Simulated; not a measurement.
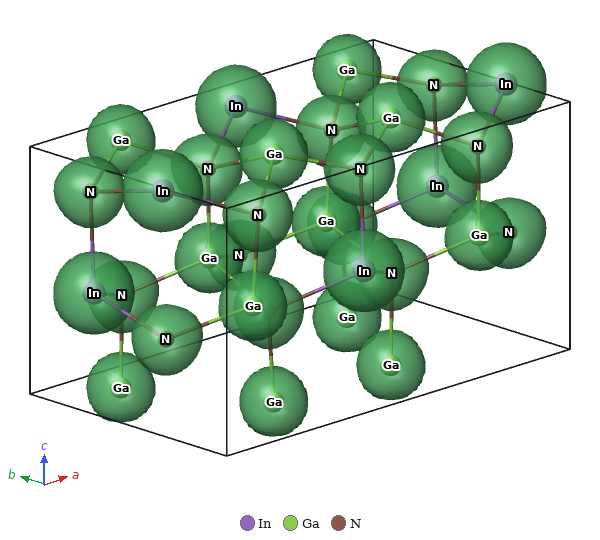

The picture shows: InGa$_{2}$N$_{3}$. Isosurface of the valence charge density (pseudo) at 1 e/Å³ (green), seen at an oblique angle. Sticks mark near contacts.

Space group Cmc2₁; a structure from a database of computed crystals, not necessarily the ambient phase.

Theory: DFT PBE, scalar-relativistic, plane waves, PAW.

The density is the valence pseudo-density of a PAW calculation; it isn't the true density close to the nuclei.

Question: What does this surface tell about the bonding?

Answer: At this value the density breaks into separate islands; it holds about 65 % of the electrons treated as valence (semicore included). It bridges none of the near contacts. It is pinched off along the sampled Ga–N (1.97 Å) and In–N (2.18 Å) contacts. On the grid the lowest density along these lines, outside the cores, is 0.69 e/Å³ (Ga–N, 1.97 Å) and 0.56 e/Å³ (In–N, 2.18 Å).

Timing: a run of the PBE cell relaxation behind this (12 atoms in its input) needed 2.4 min of wall time on 2 threads of Arm Neoverse V1, with a peak memory of 0.7 GiB. The host was shared, and the program was a development build.
